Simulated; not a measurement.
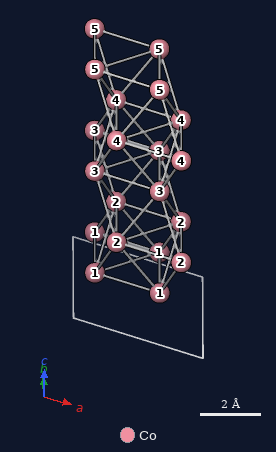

This is the input geometry for a constrained relaxation of a slab of composition Co. A ball-and-stick model of the 2 × 2 repeat of the cell, outlined in the plane, without the vacuum, seen from a free direction.

The slab is the (0 0 1) face of Co. The run lets the atoms move in a fixed cell, from this start: the (0 0 1) slab of Co, cut from the database cell, not relaxed. 2 atoms are held fixed.

The calculation used Kohn-Sham DFT of a periodic cell, PBE, built-in PAW.

Input file:
```yaml
crystal:
  lattice:
    - [2.5190008694, 0.0, 0.0]
    - [-1.2595004347, 2.1815187451, 0.0]
    - [0.0, 0.0, 23.182]
  atoms:
    - { symbol: Co, position: [0.3333333333, 0.6666666666, 0.3235268743], spin: 2.0 }
    - { symbol: Co, position: [0.6666666667, 0.3333333334, 0.4117634371], spin: 2.0 }
    - { symbol: Co, position: [0.3333333333, 0.6666666666, 0.5], spin: 2.0 }
    - { symbol: Co, position: [0.6666666667, 0.3333333334, 0.5882365629], spin: 2.0 }
    - { symbol: Co, position: [0.3333333333, 0.6666666666, 0.6764731257], spin: 2.0 }
hamiltonian:
  xc: pbe
  pseudopotentials: { kind: paw }
magnetization:
  spin_polarized: true
kpoints:
  mp_grid: { grid: [12, 12, 1] }
scf:
  occupations: { method: fermi_dirac, width: 0.05 }
output:
  forces: true
  eigenvalues: true
relax:
  f_tol: 0.02
  max_steps: 40
  constraints: [{ sites: [0, 1] }]
efield:
  axis: 3
  dipole_correction: true
  ramp_width: 0.04
```

Run as
```bash
dft run input.yaml --threads 4 --pin off --max-ram 11264MiB --backend cpu --events-out ev --progress --plain --runs-dir out
```

> What does the optimiser find from here?

The atom that moves furthest is Co5 (0.17 Å along the normal (−c)). The cell doesn't change. Among the contacts that change: Co4–Co5 2.510 → 2.426 Å, Co2–Co3 2.510 → 2.475 Å, Co3–Co4 2.510 → 2.494 Å. After 3 accepted moves (4 points after the start) the energy has fallen by 36.9 meV per cell of the calculation. Largest force component left free by the constraints: 0.54 eV/Å at the start, 0.0018 eV/Å at the end. 1 step only repeated the SCF at the same geometry.

The end point in the same view:

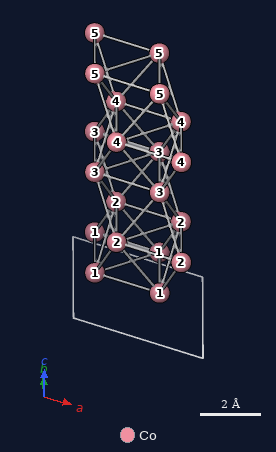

Limits of the set-up: only the magnetic order of this start and cell was tried (total moment 8.6 μB per cell).

Timing: the PBE relaxation behind this (5 atoms in its input) took 50 s of wall time on 4 threads of Intel Xeon Platinum 8175M (Skylake/Cascade Lake), with a peak memory of 0.67 GiB. The host was shared, so the time is rough. The program was a development build.
